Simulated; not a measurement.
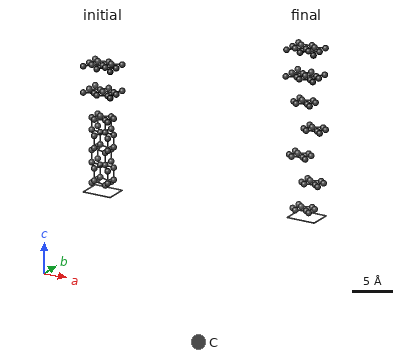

The structure of an interface cell of composition C before (left) and after (right) a relaxation, at one scale.

Style: ball-and-stick. Shown: the 2 × 2 repeat of the cell, outlined in the plane, without the vacuum, slightly off an axis.

Case: film shifted by (0, 0) in the plane.

Level of theory: DFT PBE+D3(BJ), scalar-relativistic, plane waves, PAW. Settings: plane-wave cutoff 420 eV; k-point mesh 12 × 12 × 1; occupations gaussian; smearing width 0.05 eV; no spin polarisation; dipole correction; atoms relaxed in a fixed cell; force threshold 0.03 eV/Å; at most 70 steps.

Summarise the run.

A C atom moves most relative to the layer's centre: 3.80 Å along the normal (−c). The cell stays as it was. Near-neighbour distances that change, for instance: C–C 1.559 → 3.921 Å, C–C 2.127 → 4.367 Å, C–C 1.559 → 3.785 Å, C–C 1.560 → 3.627 Å. Near contacts open, among them: C–C (1.56 → 3.59 Å), C–C (1.56 → 3.63 Å), C–C (1.56 → 3.79 Å), C–C (1.56 → 3.92 Å). Bond angles that change, for instance: C–C–C 109.0° → 120.0°. Over 29 accepted moves (30 points after the start) the energy falls by 7.243 eV per cell of the calculation. Largest force component: 7.8 eV/Å at the start, 0.022 eV/Å at the end. 1 step only repeated the SCF at the same geometry. The run may lie on a higher electronic state than the lowest, so the end point isn't shown to be the ground-state structure.

The PBE+D3(BJ) relaxation behind this (14 atoms in its input) took 9.8 min (wall time) on 2 threads of Arm Neoverse V2, with a peak memory of 0.54 GiB. Launch command: `dft run input.yaml --threads 2 --pin off --max-ram 5120MiB --backend cpu --events-out ev --progress --plain --runs-dir out`. The host was shared, and the program was a development build.
